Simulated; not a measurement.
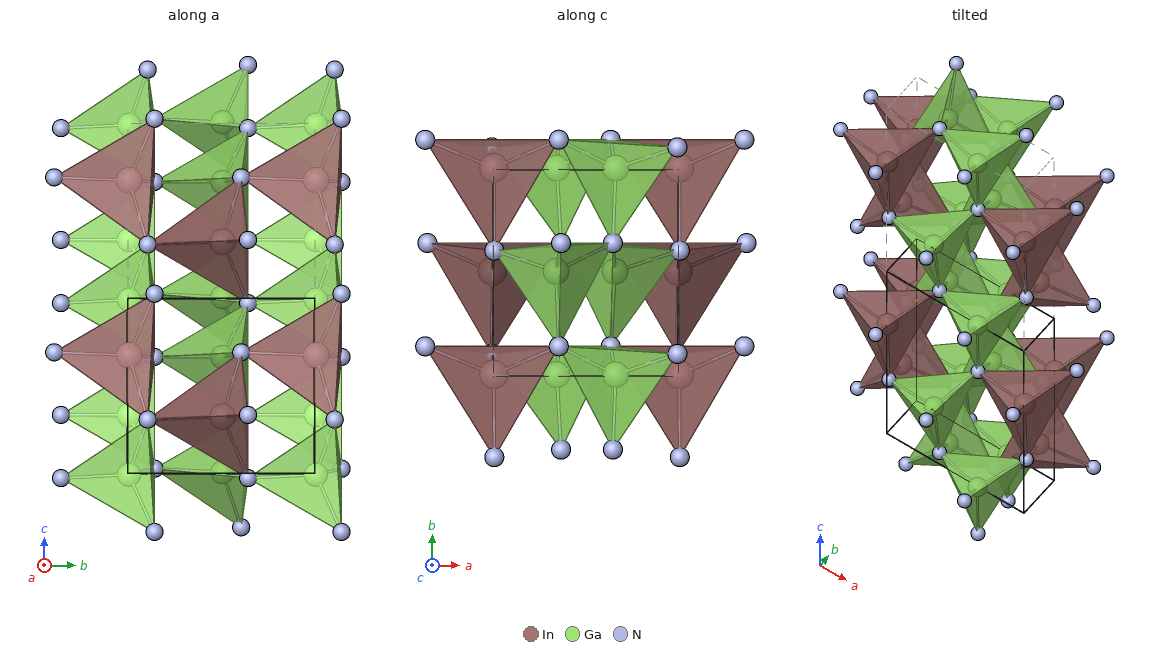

Crystal structure, polyhedral style, seen along the a axis, along the c axis and slightly off an axis. Shown are 1×1×2 repeats of the conventional unit cell, one of them outlined in solid lines. Some atoms of the next cells are drawn as well. Cell: a = 5.489 Å, b = 5.373 Å, c = 5.718 Å, α = 90.00°, β = 118.47°, γ = 90.00°.

- Its composition is InGa2N3.
- Space group P2_1 (No. 4), lattice primitive monoclinic.
- The cell comprises 2 formula units: 2 In, 4 Ga, 6 N.
- The polyhedra are GaN4 tetrahedra and InN4 tetrahedra; they share corners.
- Each In atom has four N in a tetrahedral arrangement at about 2.1 Å around it. Each Ga has four N in a tetrahedral arrangement at about 1.9 Å. N takes three kinds of site: 2a with three Ga and one In in a distorted tetrahedral arrangement (about 2.0 Å to Ga, 2.1 Å to In); 2a with three Ga and one In in a distorted tetrahedral arrangement (about 1.9 Å to Ga, 2.1 Å to In); 2a with two In and two Ga in a distorted tetrahedral arrangement (about 2.1 Å to In, 1.9 Å to Ga).
- The bonds build a three-dimensional framework.

Its origin is a structure listed in the Materials Project. Later steps of the study changed the cell or its atoms. A calculation with the program used it as input.

The run behind this (12 atoms in its input) took 73 s of wall time on 2 threads of Intel Xeon Platinum 8375C (Ice Lake), with a peak memory of 0.87 GiB. Launch command: `dft run input.yaml --threads 2 --pin off --max-ram 5120MiB --backend cpu --events-out ev --progress --plain --runs-dir out`. The host was shared with other jobs. The program was a development build.
